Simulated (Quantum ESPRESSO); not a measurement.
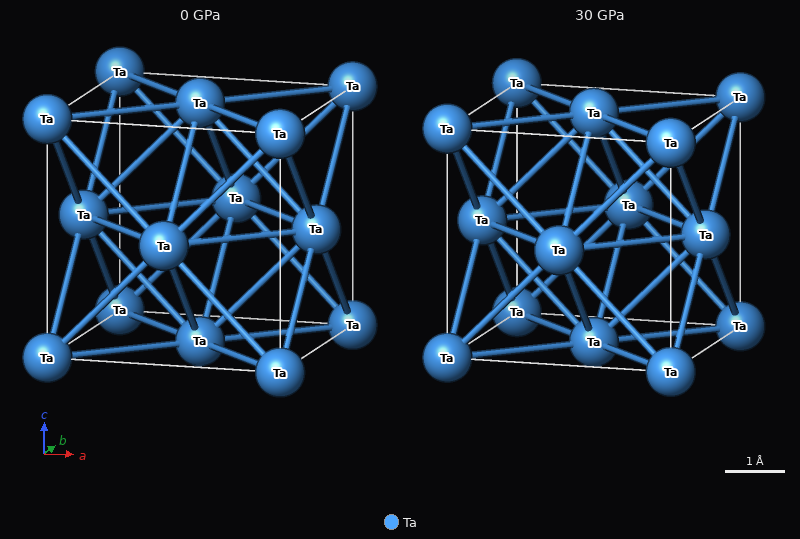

Crystalline Ta (set up in Fm-3m), relaxed (cell and atoms) at several target pressures. The picture shows the first and the last member. Style: ball-and-stick. Shown: the conventional cell (4 times the calculation's cell), slightly off an axis. Lengths and directions refer to the drawn axes.

Computed with Quantum ESPRESSO 7.5: PBEsol, GBRV 1.5 PBEsol. Set-up: plane-wave cutoff 870.8 eV; k-point mesh 11 × 11 × 11; occupations fermi-dirac; smearing width 0.05 eV; no spin polarisation.

| pressure (GPa) | volume (Å³/atom) | a (Å) |
| --- | --- | --- |
| 0 | 18.219 | 4.177 |
| 2 | ? | ? |
| 5 | 17.786 | 4.144 |
| 10 | 17.392 | 4.113 |
| 20 | 16.705 | 4.058 |
| 30 | 16.117 | 4.010 |

> Estimate the missing row from the others, and compare with the calculation.

Murnaghan's form V = V₀(1 + B′P/B₀)^(−1/B′), with V₀ = 18.219 Å³ from the row at zero pressure, fits the other rows with B₀ = 200 GPa and B′ = 3.20 (largest miss 0.001 Å³). At 2 GPa it gives 18.219 × (1 + 3.20 × 2/200)^(−1/3.20) = 18.041 Å³ per atom. The calculation gives 18.039 Å³/atom (a = 4.163 Å). The estimate is 0.002 Å³/atom too high. From the first member to the last: Ta–Ta 2.954 → 2.835 Å.

The whole series:

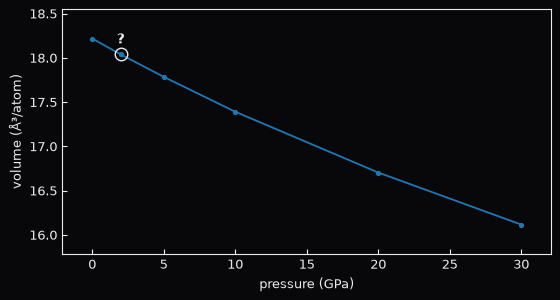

Each member starts from this one structure; whether another phase lies lower wasn't checked.

Cost: 6 timed runs behind this (PBEsol cell relaxation) needed 24 to 35 s of wall time each (median 27 s), on 2 MPI ranks of Arm Neoverse V2. Launch command: `OMP_NUM_THREADS=1 mpirun -n 2 pw.x -nk 2 -in pw.in > pw.out`. The hosts were shared with other jobs.
